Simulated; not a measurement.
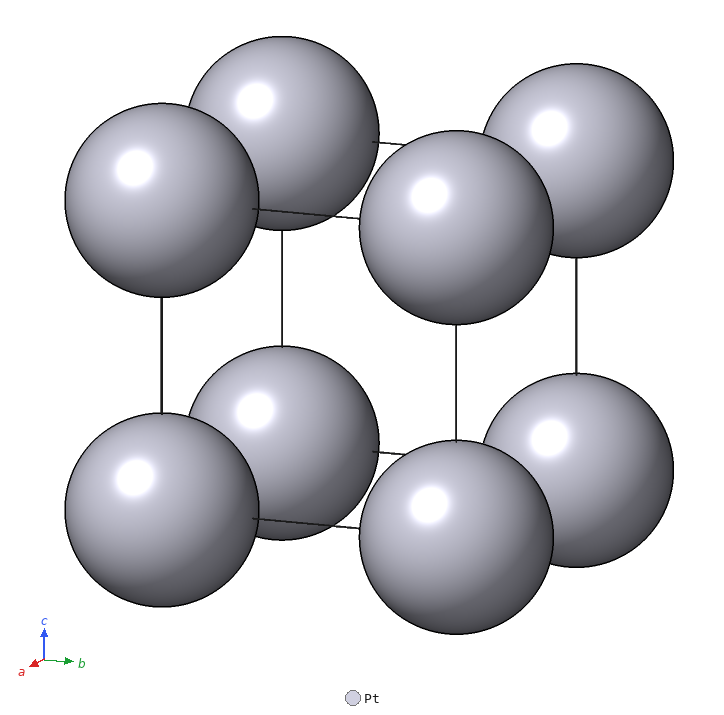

This spheres-only model is shown slightly off an axis. The wireframe shows the conventional unit cell.

Question: How many atoms does the box hold, once sharing is allowed for?

Answer: 1 (platinum), counting shared atoms by their share.

Question: What lattice type does the structure have?

Answer: Primitive cubic.

Question: Give the prototype.

Answer: Simple cubic (α-Po type).

The structure comes from a measured structure from the Crystallography Open Database. The cell was then strained or its atoms displaced on purpose. A calculation with the program used it as input.

At this level of theory the run's own cell isn't at rest (compressed, at 57 GPa), so its distances can differ from those at equilibrium, the more so the softer the solid.

Run time: a run of the PBE single point behind this took 11 s on one thread of Intel Xeon at 2.5 GHz (Skylake/Cascade Lake), with a peak memory of 0.38 GiB. The host was shared, and the program was a development build.
